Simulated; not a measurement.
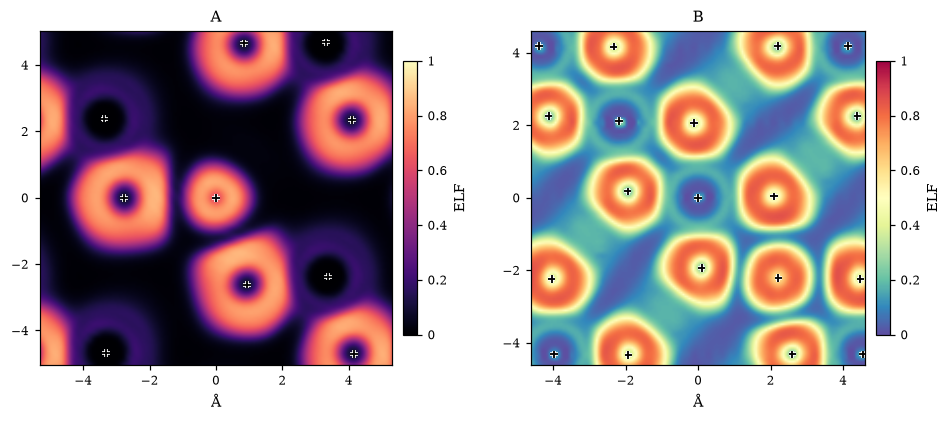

The electron localisation function of 2 systems, each on a plane through atoms (crosses mark nuclei in the plane).

The calculation used DFT PBE+U, scalar-relativistic, plane waves, PAW.

System 1: YbGa15O24 (cell with a defect), the (110) plane of the calculation cell. Hubbard U of 6 eV on Yb f only; spin-polarised.

```xyz
40
Lattice="-4.8291 -1.5416 -5.7152 -6.2271 4.6249 -0.0062 1.3980 6.1665 -5.7089" Properties=species:S:1:pos:R:3 pbc="T T T"
Yb   -6.3420    6.1651   -7.4280
Ga   -6.3832    3.0347   -7.5181
Ga   -1.5272    1.5353   -1.8131
Ga   -6.3455    9.3043   -7.5167
Ga   -3.3108    0.0025   -3.9338
Ga   -8.1254    7.7342   -9.6493
Ga   -3.3234    6.1568   -3.9471
Ga   -3.2838    3.0676   -3.9286
Ga   -6.2328    4.5707   -4.4991
Ga   -6.2410    1.5502   -4.5651
Ga   -4.8524    4.6220  -10.2754
Ga   -6.2268    7.7594   -4.4948
Ga   -3.4823    1.5406   -6.9043
Ga   -4.8129    4.6266   -1.1834
Ga   -3.3147    7.7422   -6.8671
Ga   -3.3267    4.5893   -6.8724
O    -4.2298    6.1722   -7.1328
O    -4.4340    3.1081   -7.1662
O    -5.8297    6.1490   -1.5035
O    -5.7996    3.0699   -1.4506
O    -3.8687    6.1690   -9.9397
O    -3.8218    3.1176   -9.9456
O    -5.2679    6.1621   -4.3652
O    -5.2124    3.0543   -4.2198
O    -7.5995    4.6354   -3.2165
O    -6.2067    7.8146   -8.9878
O    -6.2253    4.5233   -8.9930
O    -1.3647    3.0707   -3.2034
O    -8.4163    6.1539   -8.2823
O    -3.4736    4.6162   -2.5051
O    -3.4252    1.5541   -2.5278
O    -2.0317    4.6235   -8.2233
O    -2.8917    7.7282   -5.0669
O    -2.9567    4.6001   -5.0687
O    -2.9408    1.5294   -5.1205
O    -9.2089    3.1042   -5.1055
O    -0.5062    6.1985   -6.3447
O    -6.7976    7.8981   -6.2457
O    -6.8009    4.4368   -6.2452
O    -6.7232    1.5055   -6.3498
```

System 2: YbZn15Se16 (cell charge +1, with a compensating background) (cell with a defect), the (001) plane of the calculation cell. Hubbard U of 6 eV on Yb f only; spin-polarised.

```
Yb Zn Se
1.0
    -5.73176    5.73176   -5.73176
    -5.73176   -5.73176    5.73176
     5.73176    5.73176    5.73176
Yb Zn Se
1 15 16
Direct
  0.75000 0.75000 0.50000
  0.49598 0.00488 0.50000
  0.49598 0.75000 0.75488
  0.25000 0.25000 0.50000
  0.25890 0.00402 0.75402
  0.25000 0.75000 0.00000
  0.00488 0.49598 0.50000
  0.00402 0.25890 0.75402
  0.00402 0.00402 0.00890
  0.00488 0.75000 0.24598
  0.75000 0.49598 0.75488
  0.75000 0.25000 0.00000
  0.75000 0.00488 0.24598
  0.49512 0.49512 0.99110
  0.49512 0.24110 0.24512
  0.24110 0.49512 0.24512
  0.02960 0.02960 0.77960
  0.75000 0.24659 0.75123
  0.75000 0.00123 0.99659
  0.49877 0.49877 0.74536
  0.50464 0.25341 0.00341
  0.49877 0.99536 0.24877
  0.24659 0.75000 0.75123
  0.25341 0.50464 0.00341
  0.25341 0.25341 0.25464
  0.24659 0.00123 0.50000
  0.00123 0.75000 0.99659
  0.99536 0.49877 0.24877
  0.00123 0.24659 0.50000
  0.75000 0.75000 0.22040
  0.75000 0.47040 0.50000
  0.47040 0.75000 0.50000
```

Q: Match each panel to its system.

A: Panel A is system 2, YbZn15Se16: the plane holds Yb, Zn and Se. Zn–Se (2.46 Å): the ELF is about 0.55 at the midpoint. Panel B is system 1, YbGa15O24: the plane holds Yb, Ga and O. Yb–O (2.15 Å): the ELF peaks at about 0.85 in the valence shell of O, 0.6 Å from its nucleus, and drops to about 0.15 between the two atoms; no localised pair shows between them.

Run times: of two timed runs behind this (PBE+U relaxation; inputs of 32 to 40 atoms), the shorter took 2.1 min of wall time and the longer 6.5 min, on 8 threads of Arm Neoverse V1 or Arm Neoverse V2. Launch command: `dft run input.yaml --threads 8 --pin off --max-ram 16384MiB --backend cpu --events-out ev --progress --plain --runs-dir out`. The hosts were shared, so the times are rough. The program was a development build.
